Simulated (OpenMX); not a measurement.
## Energy of ZrC along an even scaling of the cell

System: ZrC (2 atoms in the cell).
Method: Kohn-Sham DFT of a periodic cell, PBE, OpenMX 2013 PBE set, no spin polarisation (OpenMX 3.8.5).

The 7 runs differ only in the geometry, by an even scaling of the cell at fixed fractional positions. The structure derives from an entry of the Crystallography Open Database.

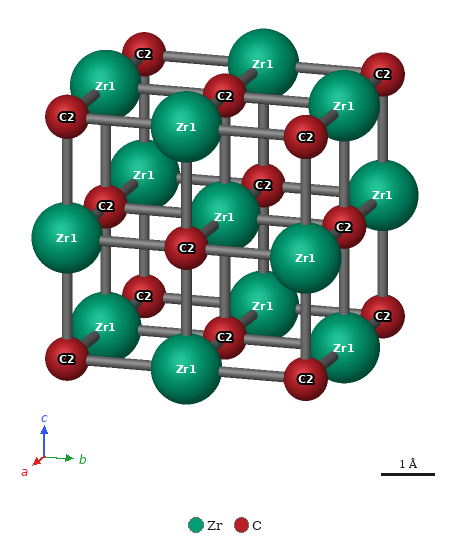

Figure 1. The structure of run 4 (ball-and-stick view of the cell 4 times as large as that of the calculation, set on its symmetry axes, seen slightly off an axis; atoms are numbered from 1 in the order of the input).

### Input of run 4
```
System.CurrrentDirectory             ./
System.Name                          ZrC
DATA.PATH                            ./DFT_DATA13
level.of.stdout                      1
level.of.fileout                     0
Species.Number                       2
<Definition.of.Atomic.Species
  Zr  Zr7.0-s3p2d2           Zr_PBE13
  C   C6.0-s2p2d1            C_PBE13
Definition.of.Atomic.Species>

Atoms.Number                         2
Atoms.SpeciesAndCoordinates.Unit     FRAC
<Atoms.SpeciesAndCoordinates
    1  Zr    0.5000000000    0.5000000000    0.5000000000   6.000  6.000
    2  C     0.0000000000    0.0000000000    0.0000000000   2.000  2.000
Atoms.SpeciesAndCoordinates>

Atoms.UnitVectors.Unit               Ang
<Atoms.UnitVectors
     0.0000000000    2.3650000000    2.3650000000
     2.3650000000    0.0000000000    2.3650000000
     2.3650000000    2.3650000000    0.0000000000
Atoms.UnitVectors>

scf.XcType                           GGA-PBE
scf.SpinPolarization                 off
scf.ElectronicTemperature            580.226
scf.energycutoff                     400.0
scf.maxIter                          100
scf.EigenvalueSolver                 band
scf.Kgrid                            11 11 11
scf.Mixing.Type                      rmm-diisk
scf.Init.Mixing.Weight               0.05
scf.Min.Mixing.Weight                0.001
scf.Max.Mixing.Weight                0.3
scf.Mixing.History                   25
scf.Mixing.StartPulay                8
scf.criterion                        1.0e-8
MD.Type                              nomd
```

Command:
```bash
openmx ZrC.dat -nt 1 > ZrC.std
```

Run 5 has the same physical settings and fractional positions; its lattice vectors (Å) are:
```
   0.000000    2.380663    2.380663
   2.380663    0.000000    2.380663
   2.380663    2.380663    0.000000
```

### Results, with one run withheld

| run | volume per atom (Å³) | free energy per atom, from the lowest run given (meV) |
| --- | --- | --- |
| 1 | 12.434 | 26.90 |
| 2 | 12.699 | 9.45 |
| 3 | 12.963 | 0.82 |
| 4 | 13.228 | 0.00 |
| 5 | 13.493 | ? |
| 6 | 13.757 | 18.77 |
| 7 | 14.022 | 37.01 |

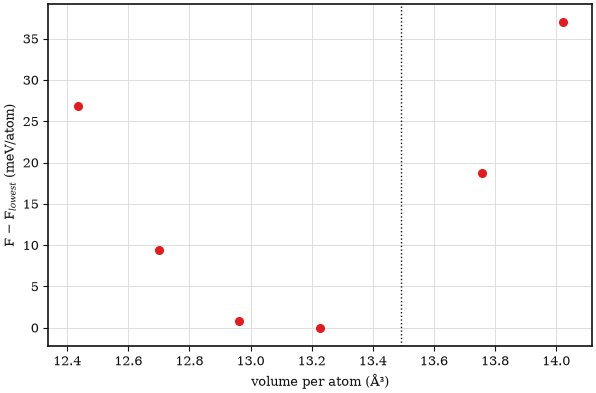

Figure 2. Free energy per atom of the runs given; the dotted line marks run 5.

Estimate the energy of run 5 from the others.

A cubic polynomial in V^(−2/3) (the Birch–Murnaghan form), fitted to the 6 runs given, misses them by at most 0.01 meV per atom. With x = V^(−2/3) − 0.17936 Å⁻², it reads F = −0.47499 − 473.37 x + 6.2812e+05 x² + 7.1556e+05 x³ (meV per atom). At run 5 it gives 6.25 meV per atom, and the run itself gives 6.29. The fit has its minimum at 13.123 Å³ per atom, where V d²F/dV² gives 220 GPa: the bulk modulus at this level, since symmetry fixes the shape and the positions.

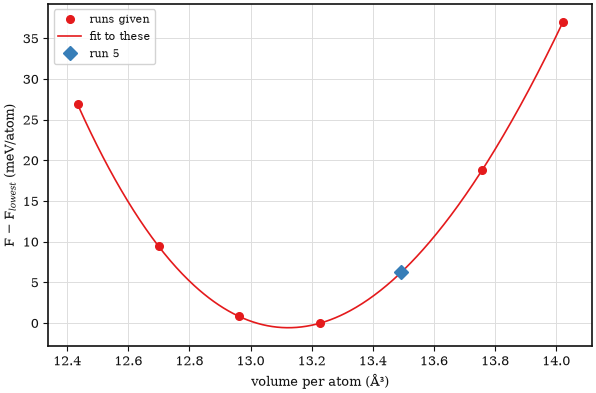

Figure 3. The fit and the withheld run.

### Some lines of the output (run 5)
```
[...]
  Cell_Volume =    182.104261893040 (Bohr^3)
        Total energy (Hartree) at MD = 1
   kloop=0
   kloop=1
   kloop=665
```

Notes: With a small basis of atomic orbitals these values can differ much from converged plane-wave results.

Timing: 7 timed runs behind this (PBE single point; inputs of 2 atoms) needed 58 to 74 s of wall time each (median 60 s), on one thread of Arm Neoverse V1 or Arm Neoverse V2. The hosts were shared, so the times are rough.
